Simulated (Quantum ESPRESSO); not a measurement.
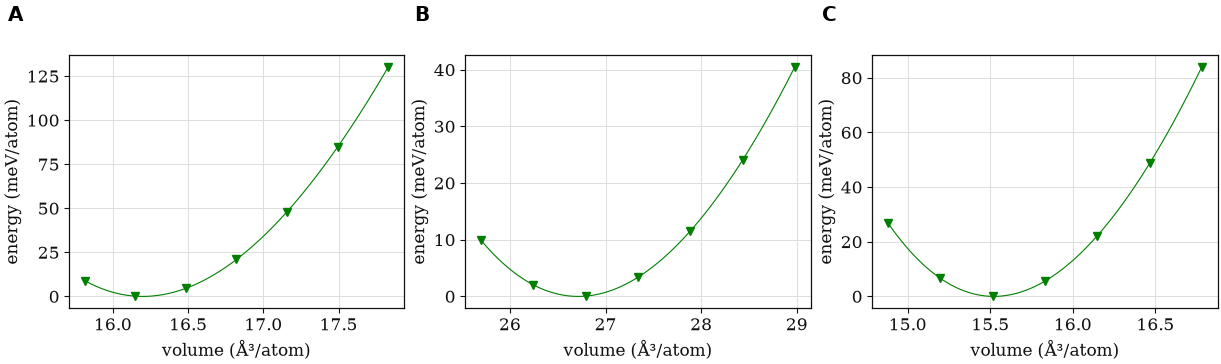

Each panel shows the energy against volume for one of these solids: LaP, Fm-3m (No. 225); MoW, Cmmm (No. 65); W, Pbcm (No. 57).

Method: plane-wave DFT, no spin polarisation; energies at scaled volumes of the given cell, shape and fractions fixed, counted from the fit's minimum, third-order Birch-Murnaghan fit (Quantum ESPRESSO 7.5). Level: PBEsol.

**Which panel belongs to which solid?**

A is W (energy from 0 meV/atom to 130 meV/atom, V0 16.2 Å³/atom, B0 300 GPa); B is LaP (energy from 0.06 meV/atom to 40.49 meV/atom, V0 26.71 Å³/atom, B0 77.1 GPa); C is MoW (energy from 0.00 meV/atom to 84.02 meV/atom, V0 15.52 Å³/atom, B0 302 GPa).

For MoW, limits of the calculation: the atomic fractions, and in a volume scan the shape, are frozen while scaling, which makes layered, chain and framework solids too stiff.

For W, limits of the calculation: the atomic fractions, and in a volume scan the shape, are frozen while scaling, which makes layered, chain and framework solids too stiff.

Cost: 3 timed runs behind this (PBEsol equation of state; inputs of 2 to 4 atoms) took 2.5 to 9 min of wall time each, on 2 MPI ranks of Arm Neoverse V2 or Intel Xeon 6975P-C (Granite Rapids). Launch command: `OMP_NUM_THREADS=1 mpirun -n 2 pw.x -nk 2 -in pw.in > pw.out`. The hosts were shared with other jobs, which can slow a run.
